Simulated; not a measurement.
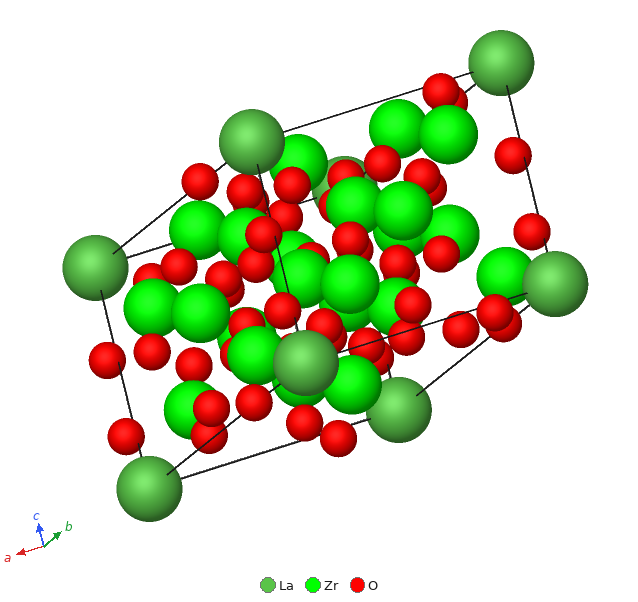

A spheres-only rendering, viewed from a general direction. The wireframe shows the cell (the run's own, in a reduced setting). Cell: a = 8.554 Å, b = 8.554 Å, c = 9.520 Å, α = 108.05°, β = 110.78°, γ = 105.09°.

The structure is one of LaZr15O32. All rotations and mirrors are lost; the group is P1. Counting shared atoms by their share gives 1 La, 15 Zr, 32 O, or 48 atoms.

Its origin is a structure as deposited in the Crystallography Open Database, repeated into a supercell with a point defect put in. The atoms were relaxed in a fixed cell with DFT, PBE, plane-wave PAW, scalar-relativistic.

At this level of theory the cell isn't at rest (compressed, at 7 GPa), so its distances can differ from those at equilibrium, the more so the softer the solid.

Run time: a run of the calculation behind this (48 atoms in its input) took 2.2 min on 4 threads of AMD EPYC 9R45 (Zen 5), with a peak memory of 4.1 GiB. The host was shared, so the time is rough. The program was a development build.
